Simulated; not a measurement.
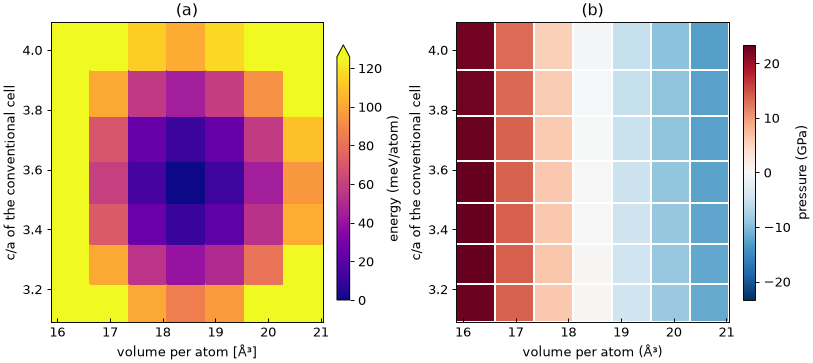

TaS2 (P6_3/mmc, No. 194; 6 atoms in the cell). The energy is mapped over volume and the cell's shape. The first coordinate is: volume per atom; the second: c/a of the conventional cell. Nothing is relaxed (fractional coordinates fixed). The grid has 7 × 7 points. Points are written as (first, second). Energies are in meV/atom, from the lowest grid point. Method: DFT PBE+D3(BJ), scalar-relativistic, plane waves, PAW. Settings: cutoff 420 eV, k-mesh 15×15×4 in the order of the run's cell vectors, gaussian smearing 0.15 eV, no spin polarisation.

Panel (a) is the energy; panel (b) is the computed pressure, in GPa.

In the figure: one coloured cell a grid point, one colour for all values above the top of the scale.

**How does the pressure vary over the map, and what is it at the lowest grid point?**

It runs from −12.8 GPa at (20.67 Å³, 4.013) to 23.4 GPa at (16.24 Å³, 3.417). At the lowest grid point, (18.46 Å³, 3.557), it is 0.0 GPa. The pressure is minus the slope of the energy with volume, so it vanishes at the true minimum, which need not be a grid point.

Cost: the run behind this (6 atoms in its input) took 11 min on 4 threads of Intel Xeon at 2.5 GHz (Skylake/Cascade Lake). Command: `dft run input.yaml --threads 4 --pin off --max-ram 8192MiB --backend cpu --events-out ev --progress --plain --runs-dir out`. The host was shared, and the program was a development build.
